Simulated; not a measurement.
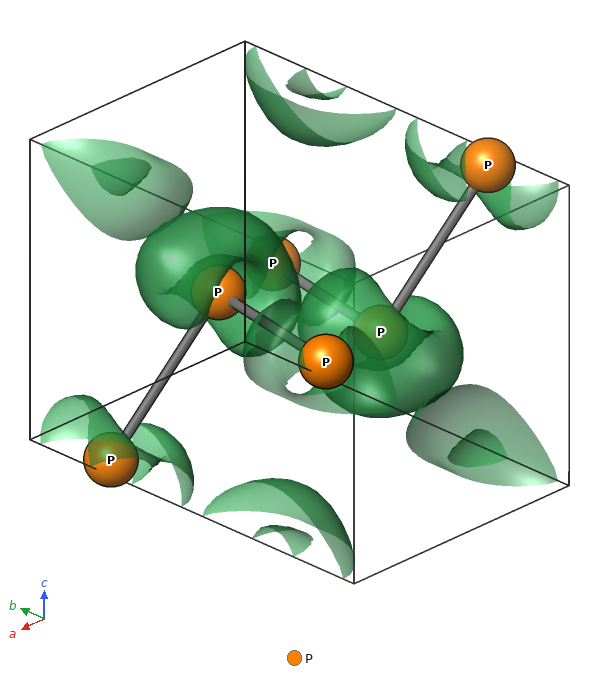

P. Density of the Kohn–Sham states from −0.25 to +0.25 eV about the Fermi level (the states at the Fermi level), scaled to one electron a cell: green surface at 0.06 1/Å³, in the conventional cell seen at an oblique angle.

Space group Imma; not relaxed (largest force 0.4 eV/Å); the calculation finds a residual pressure of about 3 GPa at this fixed cell. The cell comes from a database of computed structures, not from a measurement.

Method: DFT PBE, scalar-relativistic, plane waves, PAW.

The plotted fields are those of the smooth pseudo-waves, so they aren't physical inside the PAW spheres.

```xyz
4
Lattice="3.3830 0.0000 0.0000 0.0000 5.0303 0.0000 0.0000 0.0000 3.7179" Properties=species:S:1:pos:R:3 pbc="T T T"
P     0.0000    3.7727    0.1982
P     1.6915    1.2576    2.0571
P     0.0000    1.2576    3.5197
P     1.6915    3.7727    1.6607
```

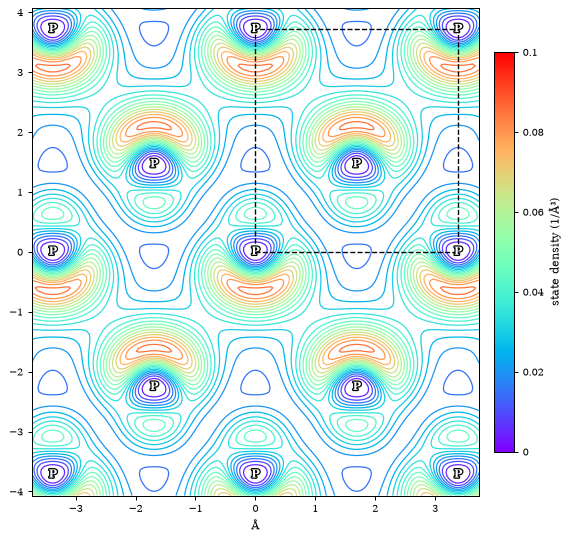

Also shown: a map on the (010) plane of the conventional cell.

Describe these states.

Löwdin projections on the PAW files' atomic orbitals give P 3p (80 %) and P 3s (20 %).

The run took 9.5 s on 1 thread of Arm Neoverse N1, with other jobs on the host, peak memory 0.34 GiB.
